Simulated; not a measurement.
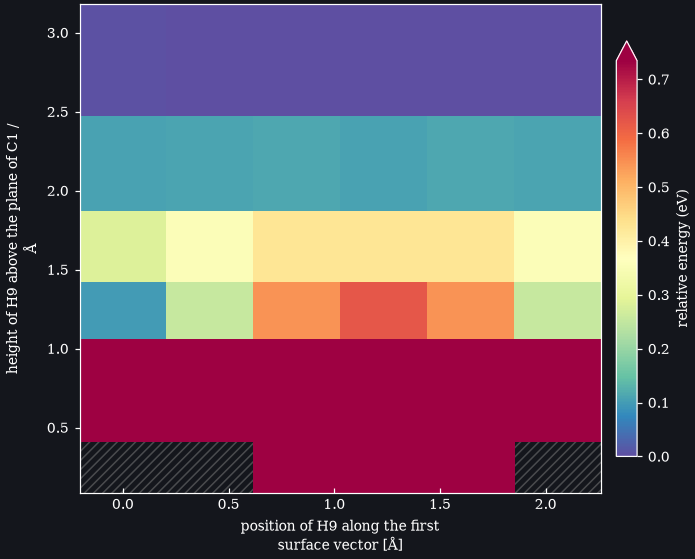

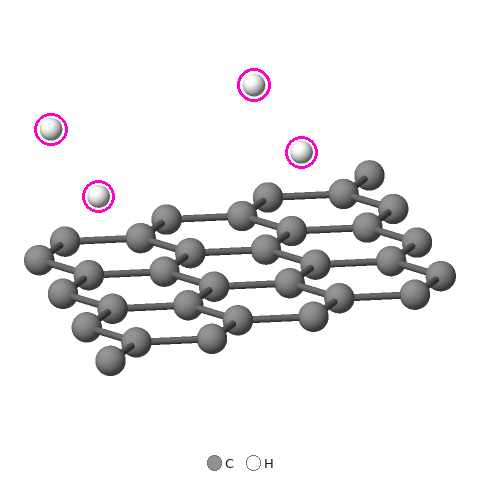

Energy landscape of H on a two-dimensional sheet of C (8 atoms of substrate and one adsorbate in a 2 × 2 cell). H is moved along a line over the surface and along the normal, above a rigid substrate. Coordinates scanned: (1) position of H9 along the first surface vector, from above C1; (2) height of H9 above the plane of C1. The grid has 6 × 7 points; 26 points were computed and 13 follow by symmetry. At 3 points there is no value (left out of the scan, as a rule where atoms come close). Points are written as (first, second). Energies: eV, counted from the lowest grid point. Energies and slopes of some neighbouring points disagree (a jump in structure or state, or too coarse a mesh). Method: DFT PBE+D3(BJ), scalar-relativistic, plane waves, PAW. Settings: cutoff 420 eV, k-mesh 6×6×1, gaussian smearing 0.1 eV, spin-polarised.

The picture shows one coloured cell a grid point, one colour for all values above the top of the scale, hatched blanks where no value was computed. The second picture is the structure at the lowest point; rings mark the moved atoms.

Q: Summarise what can be read from the map.

A: The lowest grid point is at (1.23 Å, 2.83 Å) [nearest 1 C at 2.92 Å]. It lies at the edge of the scanned range, so the true minimum may lie outside. Some other grid points that lie below all their computed neighbours, which need not make them true minima: (0.00 Å, 1.23 Å) [nearest 1 C at 1.23 Å] (0.10 eV higher). The highest grid point, (0.00 Å, 0.58 Å) [nearest 1 C at 0.58 Å], lies 15.4 eV above the lowest.

Each point was launched as `dft run input.yaml --threads 1 --pin off --max-ram 3072MiB --backend cpu --events-out ev --progress --plain --runs-dir out`. The whole map (26 points run) took 6 min on 1 thread of AMD EPYC 9R45 96-Core Processor (Zen 5), with other jobs on the host.

PAW datasets: the set soft_1.
